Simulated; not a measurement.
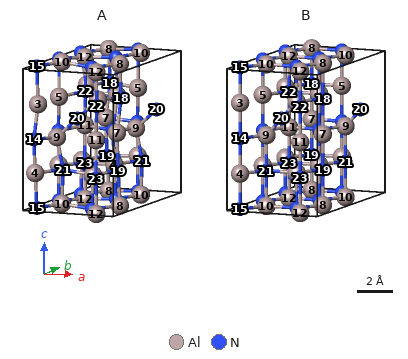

Two geometries of a defect cell of composition Al$_{12}$N$_{11}$ (started half-way along a vacancy jump, in the symmetry of that start), drawn at one scale. One is the start of a relaxation, the other its converged end. The picture is a ball-and-stick view of the conventional cell (2 times the calculation's cell) (origin shifted), seen slightly off an axis. Lengths and directions refer to the drawn axes.

These are results of DFT PBE, scalar-relativistic, plane waves, PAW, not measurements. Settings: plane-wave cutoff 420 eV; k-point mesh 6 × 6 × 2; occupations gaussian; smearing width 0.05 eV; no spin polarisation; atoms relaxed in a fixed cell; force threshold 0.02 eV/Å; at most 60 steps.

### Which of the two is the end point?

Structure A is the relaxed one. The largest moves, 0.38 Å, are those of Al atoms. By element the largest moves are Al 0.38 Å, N 0.17 Å. The cell stays as it was. Among the contacts that change: Al–N 1.418 → 1.764 Å, Al–N 2.093 → 1.928 Å, Al–N 2.093 → 2.253 Å, Al–N 2.093 → 1.995 Å. Among the angles between lasting bonds that change: Al–N–Al 90.0° → 107.8°, N–Al–N 120.0° → 137.2°, N–Al–N 137.6° → 120.6°. After 8 accepted moves (9 points after the start) the energy has fallen by 5.953 eV per cell of the calculation. Largest force component: 15 eV/Å at the start, 0.015 eV/Å at the end. The line search rejected the trial step at point 5 of the run, counted from 0.

Limits of the set-up: the cell has an odd number of electrons but was run without spin polarisation; the k-point mesh may be coarse for a cell with partly filled bands; the periodic images lie only 5.7 Å apart, so the values are limited by the cell's size.

The PBE relaxation behind this (23 atoms in its input) took 60 s (wall time) on 4 threads of Intel Xeon Platinum 8375C (Ice Lake), with a peak memory of 0.95 GiB. Launch command: `dft run input.yaml --threads 4 --pin off --max-ram 9216MiB --backend cpu --events-out ev --progress --plain --runs-dir out`. The host was shared with other jobs. The program was a development build.
